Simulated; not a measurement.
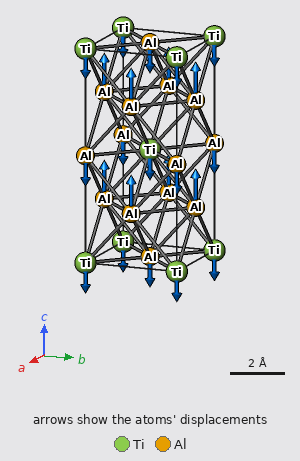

Normal modes of crystalline TiAl3 relaxed at 18 GPa, at the zone centre. The optical levels lie at 245, 278 (×2), 311, 407, 414 (×4) cm⁻¹. One mode is drawn. The blue arrows give the relative displacements of the atoms. The picture is a ball-and-stick view of the conventional cell (2 times the calculation's cell), seen slightly off an axis. Lengths and directions refer to the drawn axes.

These are results of an electronic-structure code, DFT PBEsol, scalar-relativistic, plane waves, PAW, not measurements. (plane-wave cutoff 420 eV; k-point mesh 16 × 16 × 16; occupations fermi dirac; smearing width 0.15 eV; target pressure 18 GPa; no spin polarisation)

The frequencies depend somewhat on the k-mesh and the smearing.

### Which of these frequencies is the drawn mode's?

The level at 407 cm⁻¹. This is the A₂u mode, optical level 4 of 5, counted from below, infrared-active by symmetry. The Al (4d) sublattice moves against the Al (2b) and Ti sublattices, along c; the kinetic energy is shared as Al 74 %, Ti 26 %. In this calculation the crystal has no gap, so free carriers would screen its infrared response.

The PBEsol phonon run behind this took 4 min (wall time) on one thread of Intel Xeon Platinum 8488C (Sapphire Rapids), with a peak memory of 2 GiB. The command was `dft run input.yaml --threads 1 --pin off --max-ram 3072MiB --backend cpu --events-out ev --progress --plain --runs-dir out`. The host was shared with other jobs. The program was a development build.
